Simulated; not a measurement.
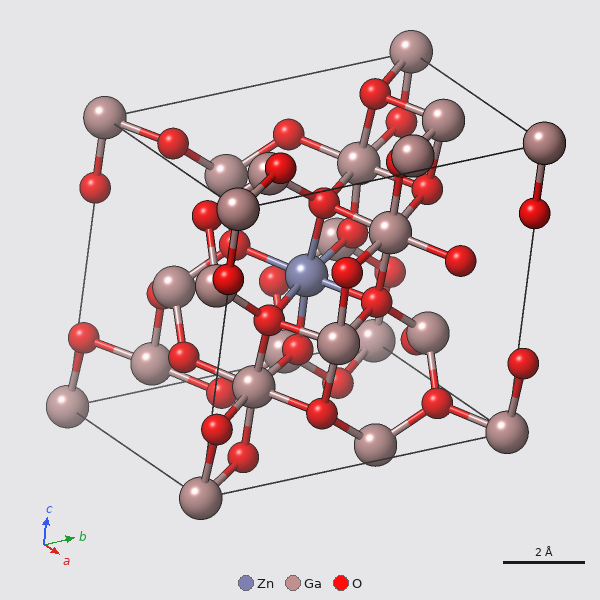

The structure above is drawn in ball-and-stick style and viewed slightly off an axis. The frame is the supercell; atoms at its boundary are shown with their periodic copies. The host is Ga$_{2}$O$_{3}$, in a cell of 40 sites, and the cell is neutral.

> Which defect is modelled here, and what are its neighbours?

Zinc on a gallium site (a substitutional impurity). It is bonded to six O in a distorted octahedral arrangement at about 2.0 to 2.2 Å.

Electronic-structure method: DFT PBE, scalar-relativistic, plane waves, PAW. Parameters: a 420 eV plane-wave basis, k-grid 2×2×2, Gaussian smearing of 0.02 eV, collinear spins.

> Is there a net moment in the defective cell?

Yes, a net moment of 1.0 μB per cell in this solution, though bands are partly filled on the k-mesh, so it needn't be a moment of the defect.

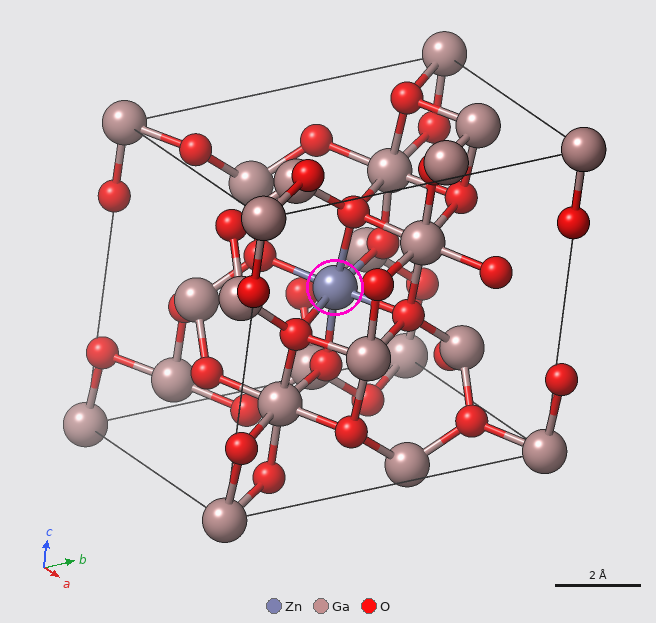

The same cell with a ring at the defect's site.

The atoms were relaxed in the host's cell with DFT PBE, scalar-relativistic, plane waves, PAW.

Timing: the PBE relaxation behind this (40 atoms in its input) needed 4.9 min of wall time on 8 threads of Arm Neoverse V1, with a peak memory of 3.7 GiB. The command was `dft run input.yaml --threads 8 --pin off --max-ram 16384MiB --backend cpu --events-out ev --progress --plain --runs-dir out`. The machine was shared with other jobs. The program was a development build.
